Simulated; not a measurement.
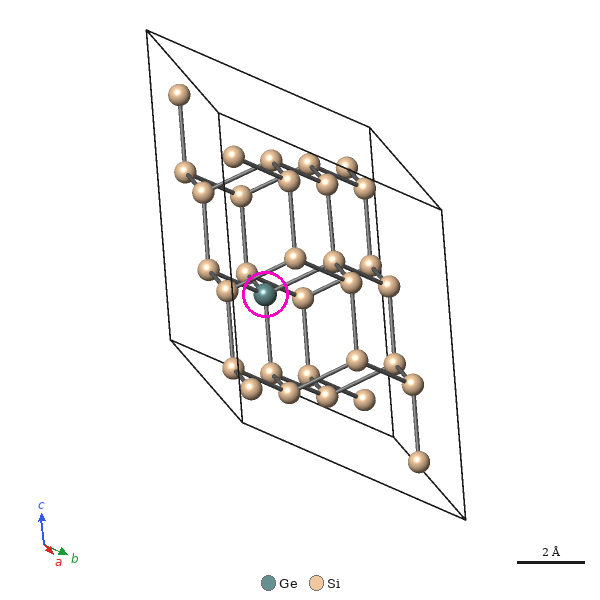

The figure gives a ball-and-stick picture of the atoms, viewed slightly off an axis. The edges of the supercell are marked. The host is Si, in a cell of 32 sites, and the cell is neutral. A ring marks the defect's site.

**What imperfection does the supercell contain?**

Germanium on a silicon site (a substitutional impurity). It is bonded to four Si in a tetrahedral arrangement at about 2.4 Å.

The atoms were relaxed in the host's cell with DFT PBEsol, scalar-relativistic, plane waves, PAW.

Cost: the PBEsol relaxation behind this (32 atoms in its input) needed 1.9 min of wall time on 4 threads of Arm Neoverse V2, with a peak memory of 1.9 GiB. The machine was shared with other jobs. The program was a development build.
